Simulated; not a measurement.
**W₂N₃: density, localisation and related maps**

```
CELL_PARAMETERS angstrom
4.97809 0.00000 0.00178
0.00000 8.56583 0.00000
-1.67438 0.00000 5.04488
ATOMIC_POSITIONS crystal
W 0.33751 0.33165 0.00834
W 0.83751 0.83165 0.00834
W 0.32314 0.00000 0.98401
W 0.82314 0.50000 0.98401
W 0.33751 0.66835 0.00834
W 0.83751 0.16835 0.00834
W 0.00836 0.50000 0.52310
W 0.50836 0.00000 0.52310
N 0.40827 0.50000 0.74949
N 0.90827 0.00000 0.74949
N 0.42036 0.16802 0.74715
N 0.92036 0.66802 0.74715
N 0.42036 0.83198 0.74715
N 0.92036 0.33198 0.74715
N 0.07788 0.65829 0.25074
N 0.57788 0.15829 0.25074
N 0.09607 0.00000 0.25293
N 0.59607 0.50000 0.25293
N 0.07788 0.34171 0.25074
N 0.57788 0.84171 0.25074
```

Space group Cm; a cell that goes back to a database of computed crystals (as listed there, or changed since), not necessarily the ambient phase.

All numbers below come from DFT PBEsol, scalar-relativistic, plane waves, PAW.

The density is the valence pseudo-density of a PAW calculation; it isn't the true density close to the nuclei.

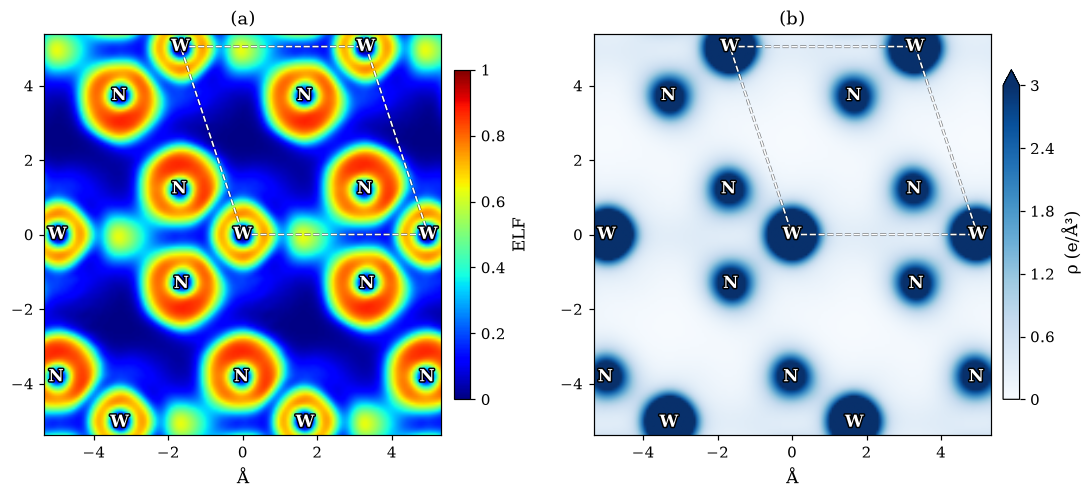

Figure 1. (a) electron localisation function; (b) valence electron density on the (010) plane of the conventional cell.

> What do the fields say about this system?

The section cuts through W and N sites.
W–N (2.09 Å): the density is about 0.8 e/Å³ at the midpoint; the ELF peaks at about 0.85 in the valence shell of N, 0.7 Å from its nucleus, and is about 0.30 at the midpoint.
Between the atoms the lowest density in this plane is 0.02 e/Å³.
The features right at W lie inside the PAW spheres, where the map follows smoothed inner orbitals and isn't to be read closely.

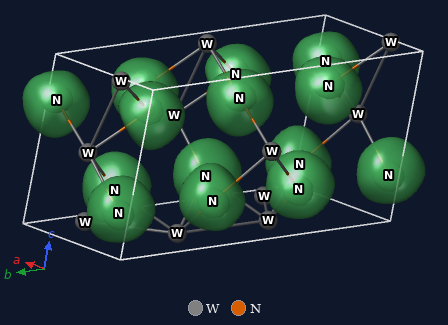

Figure 2. Isosurface of the electron localisation function at 0.65 (green), seen at an oblique angle. Only the valence region is drawn (cores and ρ < 0.01 e/Å³ removed). Sticks mark near contacts.

> What do the ELF domains correspond to?

At this value the surface marks out twelve regions wrapped around N (the valence shell of each), counted in one cell of 20 atoms. Regions shared between cells count once.


W–N (1.98 Å): the ELF peaks at about 0.80 in the valence shell of N, 0.6 Å from its nucleus, and drops to about 0.25 between the two atoms. W–W (2.72 Å): the ELF is about 0.30 at the midpoint.

> Metal or insulator at this level of theory?

It has no gap at the Fermi level in this calculation; for some compounds with open d or f shells that is a failure of the functional, or of the magnetic order tried, and not a property.

Cost: the PBEsol single point behind this (10 atoms in its input) needed 87 s of wall time on 2 threads of Intel Xeon Platinum 8259CL (Skylake/Cascade Lake), with a peak memory of 1.1 GiB. The command was `dft run input.yaml --threads 2 --pin off --max-ram 5120MiB --backend cpu --events-out ev --progress --plain --runs-dir out`. The host was shared, so the time is rough. The program was a development build.
